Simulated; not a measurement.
```
CELL_PARAMETERS angstrom
-2.59475 4.49424 0.00000
5.18950 0.00000 0.00000
0.00000 0.00000 -14.01448
ATOMIC_POSITIONS crystal
Li 0.00000 0.00000 0.71840
Li 0.33333 0.66667 0.38507
Li 0.66667 0.33333 0.05173
Li 0.33333 0.66667 0.88507
Li 0.66667 0.33333 0.55173
Li 0.00000 0.00000 0.21840
Nb 0.00000 0.00000 0.99955
Nb 0.33333 0.66667 0.66621
Nb 0.66667 0.33333 0.33288
Nb 0.66667 0.33333 0.83288
Nb 0.00000 0.00000 0.49955
Nb 0.33333 0.66667 0.16621
O 0.34211 0.04719 0.93675
O 0.67544 0.71386 0.60341
O 0.00877 0.38052 0.27008
O 0.70508 0.65789 0.93675
O 0.03842 0.32456 0.60341
O 0.37175 0.99123 0.27008
O 0.95281 0.29492 0.93675
O 0.28614 0.96158 0.60341
O 0.61948 0.62825 0.27008
O 0.61948 0.99123 0.77008
O 0.95281 0.65789 0.43675
O 0.28614 0.32456 0.10341
O 0.00877 0.62825 0.77008
O 0.34211 0.29492 0.43675
O 0.67544 0.96158 0.10341
O 0.37175 0.38052 0.77008
O 0.70508 0.04719 0.43675
O 0.03842 0.71386 0.10341
```

Space group R3c.

Computed with an electronic-structure code, DFT PBE, scalar-relativistic, plane waves, PAW.

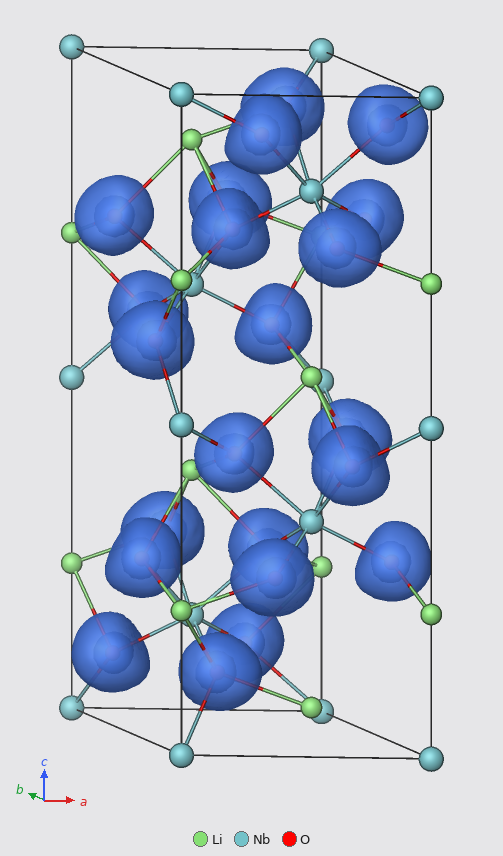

LiNbO₃. Isosurface of the electron localisation function at 0.75 (blue), seen at an oblique angle. Only the valence region is drawn (cores and ρ < 0.01 e/Å³ removed). Sticks mark near contacts.

In a PAW calculation such maps are meaningful between the atoms, not at the nuclei.

Where are the electrons localised?

Answer. The surface consists of 18 regions wrapped around O (the valence shell of each), counted in one cell of 30 atoms. Regions shared between cells count once. Profiles from the grid: Nb–O (1.88 Å): the ELF peaks at about 0.80 in the valence shell of O, 0.5 Å from its nucleus, and drops to about 0.30 between the two atoms; no localised pair shows between them. Li–O (2.08 Å): the ELF peaks at about 0.85 in the valence shell of O, 0.6 Å from its nucleus, and falls to about 0 next to Li (a largely ionic contact).

Does the calculation give a band gap?

Answer. It is gapped, with a Kohn–Sham gap of 3.6 eV at the computed k-points, an upper bound to the gap of this method.

A run of the PBE cell relaxation behind this (10 atoms in its input) needed 40 s of wall time on 4 threads of Arm Neoverse V2, with a peak memory of 0.48 GiB. Command: `dft run input.yaml --threads 4 --pin off --max-ram 10240MiB --backend cpu --events-out ev --progress --plain --runs-dir out`. The host was shared with other jobs. The program was a development build.
